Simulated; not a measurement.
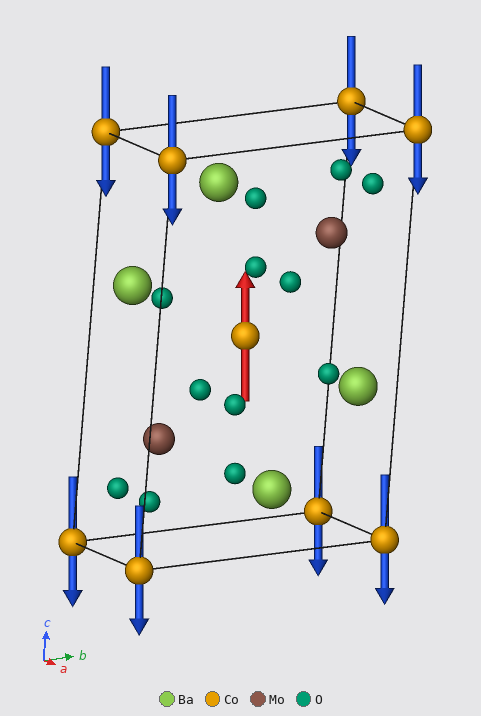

Crystal structure, spheres-only style, seen slightly off an axis. Lines trace the edges of the cell (the run's own, in a reduced setting). Arrows are the site magnetic moments above 0.25 μB (those induced on non-metal atoms are left out); longer means larger, and red and blue are up and down (without spin-orbit coupling the axis itself is arbitrary).

This is the lowest state found for Ba$_{2}$CoMoO$_{6}$. Run with DFT, PAW plane waves, PBE+U and these settings: plane waves up to 420 eV, k-points about 0.32 Å⁻¹ apart, Fermi-Dirac smearing of 0.011 eV, U_eff = 1.69 eV on Co d, U_eff = 2.08 eV on Mo d, collinear spins.

How are the moments ordered?

Answer. Antiferromagnetic (within this cell). Site moments: 1 Co +2.6 μB and 1 Co −2.6 μB. The net spin moment of the whole cell is 0.0 μB.

The geometry is that of a structure as deposited in the Crystallography Open Database, scaled to 102.8 % of the listed volume, without relaxation. An electronic-structure calculation with the program was run on it.

Run time: the run behind this (20 atoms in its input) took 3.4 min of wall time on 4 threads (processor not recorded). The program was a development build.
